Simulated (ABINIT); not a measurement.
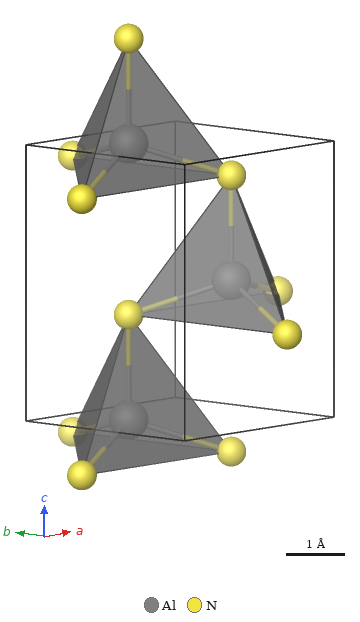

*The structure (polyhedral view of the cell of the calculation, seen at an oblique angle; polyhedra are completed across the faces of the cell). An atom can appear more than once, as a periodic image.*

# Run report: AlN, single-point calculation

AlN (P6₃mc, 4 atoms in the cell), computed with Kohn-Sham DFT of a periodic cell, PBE0, PseudoDojo NC SR PBE v0.4.1 standard, no spin polarisation (ABINIT 10.8.3).

The structure derives from an entry of the Crystallography Open Database.

Input
```
# Pseudopotentials
pp_dirpath "./"
pseudos "Al.upf, N.upf"

# Structure
acell 5.882717426 5.882717426 9.4127258268
rprim
     1.0000000000     0.0000000000     0.0000000000
    -0.5000000000     0.8660254038     0.0000000000
     0.0000000000     0.0000000000     1.0000000000
ntypat 2
znucl 13 7
natom 4
typat 1 1 2 2
xred
     0.6666666667     0.3333333333     0.5000000000
     0.3333333333     0.6666666667     0.0000000000
     0.6666666667     0.3333333333     0.8800000000
     0.3333333333     0.6666666667     0.3800000000

# Plane-wave basis
ecut 35.0

# k points
kptopt 1
ngkpt 6 6 4
nshiftk 1
shiftk 0.0 0.0 0.0

# Exchange and correlation
ixc 41

# Bands and occupations
nband 10
occopt 1

# SCF cycle
nstep 60
diemac 6.0
toldfe 1.0e-7

# Output
iomode 3
prtwf 0
prteig 0
prtebands 0
enunit 1
prtden 1
prtvha 1
prtvclmb 1
prtpot 1
prtelf 1
```

Hardware: 8 threads of Intel Xeon @ 2.50GHz (Skylake/Cascade Lake), 64 GiB of memory available, shared host.

Command:
```bash
mpirun --bind-to none -np 8 abinit run.abi > log 2>&1
```

Output
```
.Version 10.8.3 of ABINIT
 Symmetries : space group P6_3 m c (#186); Bravais hP (primitive hexag.)
================================================================================
 Values of the parameters that define the memory need of the present run
     intxc =       0    ionmov =       0      iscf =       7    lmnmax =       6
     lnmax =       6     mgfft =      54  mpssoang =       3    mqgrid =    3001
     natom =       4  nloc_mem =       1    nspden =       1   nspinor =       1
    nsppol =       1      nsym =      12    n1xccc =    2501    ntypat =       2
    occopt =       1   xclevel =       2
       mpw =        2814          nfft =       55296          nkpt =          21
================================================================================
================================================================================

--------------------------------------------------------------------------------
------------- Echo of variables that govern the present computation ------------
--------------------------------------------------------------------------------
 -outvars: echo values of preprocessed input variables --------
            acell      5.8827174260E+00  5.8827174260E+00  9.4127258268E+00 Bohr
              amu      2.69815390E+01  1.40067400E+01
           diemac      6.00000000E+00
             ecut      3.50000000E+01 Hartree
           enunit           1
              ixc          41
                       outvar_i_n : Printing only first  50 k-points.
         kptrlatt        6    0    0      0    6    0      0    0    4
          kptrlen      3.52963046E+01
            natom           4
            nband          10
          nbandhf           8
            ngfft          32      32      54
             nkpt          21
           nkpthf         144
            nstep          60
             nsym          12
           ntypat           2
        prtebands           0
           prteig           0
           prtelf           1
           prtpot           1
         prtvclmb           1
           prtvha           1
            prtwf           0
            rprim      1.0000000000E+00  0.0000000000E+00  0.0000000000E+00
                      -5.0000000000E-01  8.6602540380E-01  0.0000000000E+00
                       0.0000000000E+00  0.0000000000E+00  1.0000000000E+00
          spgroup         186
           toldfe      1.00000000E-07 Hartree
            typat      1  1  2  2
          usefock           1
           xangst      1.5564999990E+00  8.9864569341E-01  2.4904999983E+00
                      -2.5325496290E-17  1.7972913868E+00  0.0000000000E+00
                       1.5564999990E+00  8.9864569341E-01  4.3832799970E+00
                      -2.5325496290E-17  1.7972913868E+00  1.8927799987E+00
            xcart      2.9413587130E+00  1.6981942448E+00  4.7063629134E+00
                      -4.7858251991E-17  3.3963884895E+00  0.0000000000E+00
                       2.9413587130E+00  1.6981942448E+00  8.2831987276E+00
                      -4.7858251991E-17  3.3963884895E+00  3.5768358142E+00
             xred      6.6666666667E-01  3.3333333333E-01  5.0000000000E-01
                       3.3333333333E-01  6.6666666667E-01  0.0000000000E+00
                       6.6666666667E-01  3.3333333333E-01  8.8000000000E-01
                       3.3333333333E-01  6.6666666667E-01  3.8000000000E-01
            znucl       13.00000    7.00000

================================================================================

 chkinp: Checking input parameters for consistency.

================================================================================
== DATASET  1 ==================================================================

--- !DatasetInfo
iteration_state: {dtset: 1, }
dimensions: {natom: 4, nkpt: 21, mband: 10, nsppol: 1, nspinor: 1, nspden: 1, mpw: 2814, }
cutoff_energies: {ecut:  35.0, pawecutdg:  -1.0, }
electrons: {nelect:   1.60000000E+01, charge:   0.00000000E+00, occopt:   1.00000000E+00, tsmear:   1.00000000E-02, }
meta: {optdriver: 0, ionmov: 0, optcell: 0, iscf: 7, paral_kgb: 0, }
...

 Exchange-correlation functional for the present dataset will be:
  PBE0 with alpha=0.25

 Real(R)+Recip(G) space primitive vectors, cartesian coordinates (Bohr,Bohr^-1):
 R(1)=  5.8827174  0.0000000  0.0000000  G(1)=  0.1699895  0.0981435  0.0000000
 R(2)= -2.9413587  5.0945827  0.0000000  G(2)=  0.0000000  0.1962869  0.0000000
 R(3)=  0.0000000  0.0000000  9.4127258  G(3)=  0.0000000  0.0000000  0.1062392
 Unit cell volume ucvol=  2.8209930E+02 bohr^3
 Angles (23,13,12)=  9.00000000E+01  9.00000000E+01  1.20000000E+02 degrees

 getcut: wavevector=  0.0000  0.0000  0.0000  ngfft=  32  32  54
         ecut(hartree)=     35.000   => boxcut(ratio)=   2.04255

--- Pseudopotential description ------------------------------------------------
- pspini: atom type   1  psp file is ./Al.upf
12 -101130 2 -1 1876                          pspcod,pspxc,lmax,lloc,mmax
     nproj     2     2     2

- pspini: atom type   2  psp file is ./N.upf
12 -101130 1 -1 1058                          pspcod,pspxc,lmax,lloc,mmax
     nproj     2     2     0

   2.97317893E+02                                ecore*ucvol(ha*bohr**3)
--------------------------------------------------------------------------------

================================================================================

--- !BeginCycle
iteration_state: {dtset: 1, }
solver: {iscf: 7, nstep: 60, nline: 4, wfoptalg: 0, }
tolerances: {toldfe: 1.00E-07, }
...

     iter   Etot(hartree)      deltaE(h)  residm     vres2
 ETOT  1  -23.629631761283    -2.363E+01 6.017E-02 3.279E+02
 ETOT  2  -25.582931184867    -1.953E+00 2.981E-03 3.143E+00
 ETOT  3  -25.589292367111    -6.361E-03 2.318E-03 7.171E-02
 ETOT  4  -25.589337361828    -4.499E-05 8.944E-04 1.292E-02
 ETOT  5  -25.589339544673    -2.183E-06 2.356E-04 7.767E-03
 ETOT  6  -25.589341996722    -2.452E-06 2.588E-04 4.780E-04
 ETOT  7  -25.589342271516    -2.748E-07 3.732E-04 1.108E-04
 ETOT  8  -25.589342302458    -3.094E-08 7.009E-04 7.765E-06
 ETOT  9  -25.589342308026    -5.568E-09 8.277E-04 2.813E-06

 At SCF step    9, etot is converged :
  for the second time, diff in etot=  5.568E-09 < toldfe=  1.000E-07

 Compute ELF
--------------------------------------------------------------------------------

 Compute kinetic energy density

 Compute gradient of the electron density
 Electron Localization Function (ELF) [min:0;max:1]
)     Maximum=    8.8496E-01  at reduced coord.    0.9375    0.4688    0.9259
)     Minimum=    4.5362E-06  at reduced coord.    0.3125    0.6563    0.0000
   Integrated=    1.0662E+02

--------------------------------------------------------------------------------
 End of ELF section

 Cartesian components of stress tensor (hartree/bohr^3)
  sigma(1 1)=  8.45484960E-05  sigma(3 2)=  0.00000000E+00
  sigma(2 2)=  8.45484959E-05  sigma(3 1)=  0.00000000E+00
  sigma(3 3)=  2.95776605E-05  sigma(2 1)=  0.00000000E+00

--- !ResultsGS
iteration_state: {dtset: 1, }
comment   : Summary of ground state results
lattice_vectors:
- [  5.8827174,   0.0000000,   0.0000000, ]
- [ -2.9413587,   5.0945827,   0.0000000, ]
- [  0.0000000,   0.0000000,   9.4127258, ]
lattice_lengths: [   5.88272,    5.88272,    9.41273, ]
lattice_angles: [ 90.000,  90.000, 120.000, ] # degrees, (23, 13, 12)
lattice_volume:   2.8209930E+02
convergence: {deltae: -5.568E-09, res2:  2.813E-06, residm:  8.277E-04, diffor: null, }
etotal    :  -2.55893423E+01
entropy   :   0.00000000E+00
fermie    :   1.47544609E-01
cartesian_stress_tensor: # hartree/bohr^3
- [  8.45484960E-05,   0.00000000E+00,   0.00000000E+00, ]
- [  0.00000000E+00,   8.45484959E-05,   0.00000000E+00, ]
- [  0.00000000E+00,   0.00000000E+00,   2.95776605E-05, ]
pressure_GPa:  -1.9484E+00
xred      :
- [  6.6667E-01,   3.3333E-01,   5.0000E-01, Al]
- [  3.3333E-01,   6.6667E-01,   0.0000E+00, Al]
- [  6.6667E-01,   3.3333E-01,   8.8000E-01,  N]
- [  3.3333E-01,   6.6667E-01,   3.8000E-01,  N]
cartesian_forces: # hartree/bohr
- [ -9.15442653E-29,  -5.28531062E-29,  -2.52068207E-03, ]
- [ -9.15442653E-29,  -5.28531062E-29,  -2.52068207E-03, ]
- [ -9.15442653E-29,  -5.28531062E-29,   2.52068207E-03, ]
- [  2.74632796E-28,   1.58559319E-28,   2.52068207E-03, ]
force_length_stats: {min:   2.52068207E-03, max:   2.52068207E-03, mean:   2.52068207E-03, }
...

 Integrated electronic density in atomic spheres:
 ------------------------------------------------
 Atom  Sphere_radius  Integrated_density
    1        2.00000          1.09456747
    2        2.00000          1.09456747
    3        2.00000          5.39943261
    4        2.00000          5.39943261
================================================================================

 ----iterations are completed or convergence reached----

 Mean square residual over all n,k,spin=   43.852E-07; max=  82.766E-05
 reduced coordinates (array xred) for    4 atoms
       0.666666666667      0.333333333333      0.500000000000
       0.333333333333      0.666666666667      0.000000000000
       0.666666666667      0.333333333333      0.880000000000
       0.333333333333      0.666666666667      0.380000000000
 rms dE/dt=  1.3698E-02; max dE/dt=  2.3741E-02; dE/dt below (all hartree)
    1       0.000000000000      0.000000000000      0.023740513069
    2       0.000000000000      0.000000000000      0.023740513069
    3       0.000000000000      0.000000000000     -0.023712465461
    4      -0.000000000000      0.000000000000     -0.023712465461

 cartesian coordinates (angstrom) at end:
    1      1.55649999895463     0.89864569340626     2.49049999832074
    2     -0.00000000000000     1.79729138681251     0.00000000000000
    3      1.55649999895463     0.89864569340626     4.38327999704451
    4     -0.00000000000000     1.79729138681251     1.89277999872377

 cartesian forces (hartree/bohr) at end:
    1     -0.00000000000000    -0.00000000000000    -0.00252068207459
    2     -0.00000000000000    -0.00000000000000    -0.00252068207459
    3     -0.00000000000000    -0.00000000000000     0.00252068207459
    4      0.00000000000000     0.00000000000000     0.00252068207459
 frms,max,avg= 1.4553165E-03 2.5206821E-03   0.000E+00  0.000E+00 -1.490E-06 h/b

 cartesian forces (eV/Angstrom) at end:
    1     -0.00000000000000    -0.00000000000000    -0.12961868381372
    2     -0.00000000000000    -0.00000000000000    -0.12961868381372
    3     -0.00000000000000    -0.00000000000000     0.12961868381372
    4      0.00000000000000     0.00000000000000     0.12961868381372
 frms,max,avg= 7.4835382E-02 1.2961868E-01   0.000E+00  0.000E+00 -7.661E-05 e/A
 length scales=  5.882717426000  5.882717426000  9.412725826800 bohr
              =  3.112999997909  3.112999997909  4.980999996641 angstroms
 Fermi (or HOMO) energy (eV) =   4.01489   Average Vxc (eV)=  -8.54905
 Eigenvalues (   eV  ) for nkpt=  21  k points:
 kpt#   1, nband= 10, wtk=  0.00694, kpt=  0.0000  0.0000  0.0000 (reduced coord)
 -12.69991  -10.42712   -2.50235    3.08625    3.08625    3.81471    3.81471    4.01489
  10.28645   12.86668
 prteigrs : prtvol=0 or 1, do not print more k-points.

--- !EnergyTerms
iteration_state     : {dtset: 1, }
comment             : Components of total free energy in Hartree
kinetic             :  1.63143240848460E+01
hartree             :  5.70882053355624E+00
xc                  : -6.92702821397144E+00
Ewald energy        : -2.17432241416936E+01
psp_core            :  1.05394762624273E+00
local_psp           : -1.70984047455900E+01
non_local_psp+x     : -2.89777745141638E+00
total_energy        : -2.55893423080264E+01
...

--- !EnergyTermsDC
iteration_state     : {dtset: 1, }
comment             : '"Double-counting" decomposition of free energy'
band_energy         : -1.02973044788759E+00
Ewald energy        : -2.17432241416936E+01
psp_core            :  1.05394762624273E+00
xc_dc               : -3.87016939326264E+00
total_energy_dc     : -2.55891763566011E+01
...

 Cartesian components of stress tensor (hartree/bohr^3)
  sigma(1 1)=  8.45484960E-05  sigma(3 2)=  0.00000000E+00
  sigma(2 2)=  8.45484959E-05  sigma(3 1)=  0.00000000E+00
  sigma(3 3)=  2.95776605E-05  sigma(2 1)=  0.00000000E+00

-Cartesian components of stress tensor (GPa)         [Pressure= -1.9484E+00 GPa]
- sigma(1 1)=  2.48750263E+00  sigma(3 2)=  0.00000000E+00
- sigma(2 2)=  2.48750263E+00  sigma(3 1)=  0.00000000E+00
- sigma(3 3)=  8.70204815E-01  sigma(2 1)=  0.00000000E+00

== END DATASET(S) ==============================================================
================================================================================

 -outvars: echo values of variables after computation  --------
            acell      5.8827174260E+00  5.8827174260E+00  9.4127258268E+00 Bohr
           etotal     -2.5589342308E+01
            fcart     -9.1544265283E-29 -5.2853106203E-29 -2.5206820746E-03
                      -9.1544265283E-29 -5.2853106203E-29 -2.5206820746E-03
                      -9.1544265283E-29 -5.2853106203E-29  2.5206820746E-03
                       2.7463279585E-28  1.5855931861E-28  2.5206820746E-03
            rprim      1.0000000000E+00  0.0000000000E+00  0.0000000000E+00
                      -5.0000000000E-01  8.6602540380E-01  0.0000000000E+00
                       0.0000000000E+00  0.0000000000E+00  1.0000000000E+00
           strten      8.4548496043E-05  8.4548495906E-05  2.9577660473E-05
                       0.0000000000E+00  0.0000000000E+00  0.0000000000E+00
           xangst      1.5564999990E+00  8.9864569341E-01  2.4904999983E+00
                      -2.5325496290E-17  1.7972913868E+00  0.0000000000E+00
                       1.5564999990E+00  8.9864569341E-01  4.3832799970E+00
                      -2.5325496290E-17  1.7972913868E+00  1.8927799987E+00
             xred      6.6666666667E-01  3.3333333333E-01  5.0000000000E-01
                       3.3333333333E-01  6.6666666667E-01  0.0000000000E+00
                       6.6666666667E-01  3.3333333333E-01  8.8000000000E-01
                       3.3333333333E-01  6.6666666667E-01  3.8000000000E-01
 Calculation completed.
```

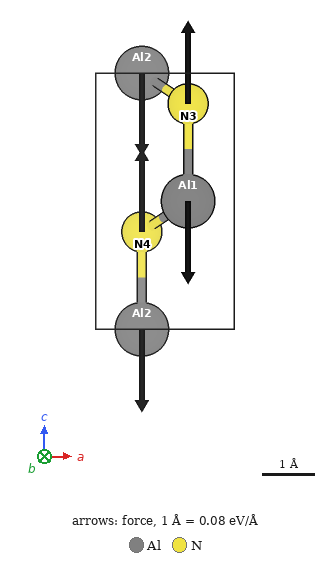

*Forces on the atoms as black arrows (ball-and-stick view of the cell of the calculation, along the b axis; atoms are numbered from 1 in the order of the input).*

The largest act on Al1, Al2 (0.13 eV/Å); N3, N4 (0.13 eV/Å). The geometry is not a stationary point of this energy.

Results in brief

- outcome: converged
- space group (tolerance 0.01 Å): P6₃mc (186)
- electrons treated: 16
- free energy: −696.3215 eV
- Fermi energy: 4.015 eV
- gap on the k-point mesh: 6.27 eV
- pressure: −1.95 GPa
- largest force (length of the vector): 0.130 eV/Å
- wall time: 32 min (CPU time 4.2 h)
- peak memory: 1.1 GiB
